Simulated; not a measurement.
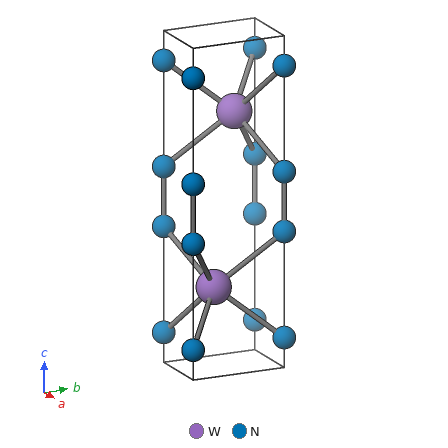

System: WN₂, space group P6_3/mmc (No. 194). The picture shows the cell.

The given structure:
```xyz
6
Lattice="2.9015 0.0000 0.0000 -1.4508 2.5128 0.0000 0.0000 0.0000 7.7396" Properties=species:S:1:pos:R:3 pbc="T T T"
W     0.0000    1.6752    5.8047
W     1.4508    0.8376    1.9349
N     0.0000    0.0000    7.0420
N     0.0000    0.0000    0.6976
N     0.0000    0.0000    3.1722
N     0.0000    0.0000    4.5674
```

Method: Born effective charges by linear response at the zone centre, in units of the proton charge, Cartesian axes of the given cell; DFT, PBEsol, plane waves, PAW. Level: PBEsol, no spin polarisation.

- periodic directions: 3
- potentials: PAW
- wave cutoff: 420 eV
- k mesh: 9×9×4

Describe the result: the mean Born effective charge of each atom. The cases: W 1; W 2; N 1; N 2; N 3; N 4.

W 1 and W 2 share the largest size, 0.24 e, and the charges add up to 0.00 e. W 1 and W 2 are equally anisotropic; for W 1: its diagonal components run from −0.36 to 0.54 e.

```csv
atom,mean Born effective charge (e),Born charge xx (e),Born charge zz (e)
W 1,0.238,0.536,-0.357
W 2,0.238,0.536,-0.357
N 1,-0.119,-0.268,0.179
N 2,-0.119,-0.268,0.179
N 3,-0.119,-0.268,0.179
N 4,-0.119,-0.268,0.179
```

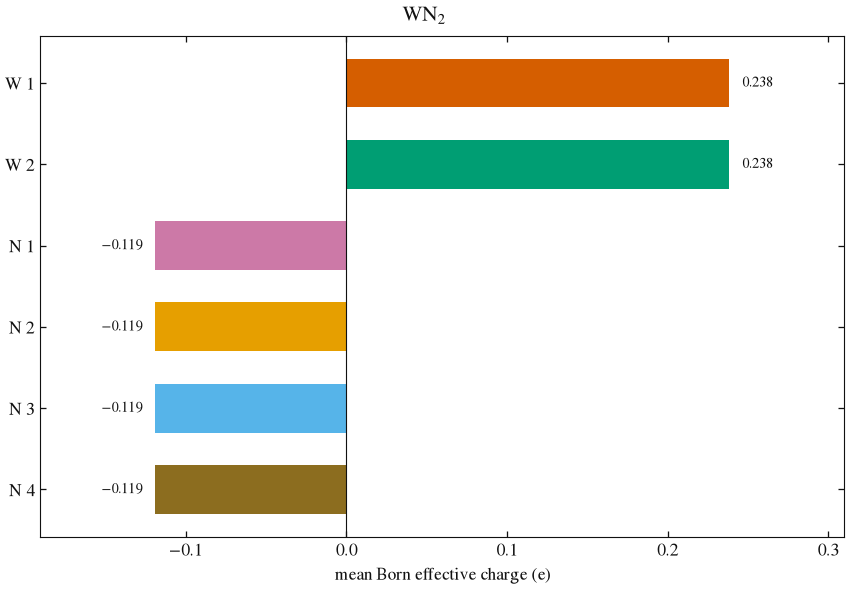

Keep in mind: response not fully shown to be converged on the k mesh.

The PBEsol phonon run behind this took 98 s of wall time on 4 threads of Arm Neoverse V1, with a peak memory of 0.96 GiB. The command was `dft run input.yaml --threads 4 --pin off --max-ram 5529MiB --backend cpu --events-out ev --progress --plain --runs-dir out`. The host was shared with other jobs. The program was a development build.
